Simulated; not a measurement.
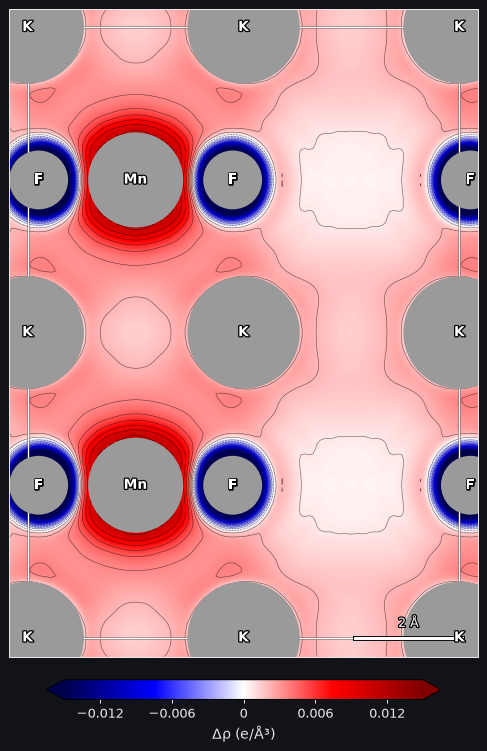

K$_{2}$MnF$_{6}$: difference of two self-consistent densities at the same geometry, ρ(LDA+U) − ρ(PBE+U), on the (011) plane of the conventional cell. Grey discs cover the cores, where the PAW densities can't be compared. Cores are masked to 1.0 Å (K), 0.9 Å (Mn) and 0.6 Å (F).

Space group Fm-3m; not relaxed (largest force 0.4 eV/Å); spin-polarised. Effective Hubbard U: 3.9 eV on Mn d. The cell comes from a database of computed structures, not from a measurement.

Both runs: unnamed code, scalar-relativistic, plane waves and PAW, same cutoff, k-points and PAW files (made with PBE).

> How does the change of level move the electrons?

Against PBE+U, and outside the masked cores, the largest gain lies at the edge of the masked core of Mn, and the largest loss lies at the edge of the masked core of F.
- Bader charges are K +0.90, Mn +2.16 and F −0.66 e with PBE+U and K +0.89, Mn +2.12 and F −0.65 e with LDA+U.
- At this volume the pressure is 4 GPa with PBE+U and −3 GPa with LDA+U.
- The gap on the mesh is 3.62 eV with PBE+U and 3.36 eV with LDA+U.
- The integrated |spin density| goes from 3.4 to 3.4 μB in the cell of the calculation.

Run times: 65 s (LDA+U) and 62 s (base cell), on 2 threads of Arm Neoverse N1, with other jobs on the host.
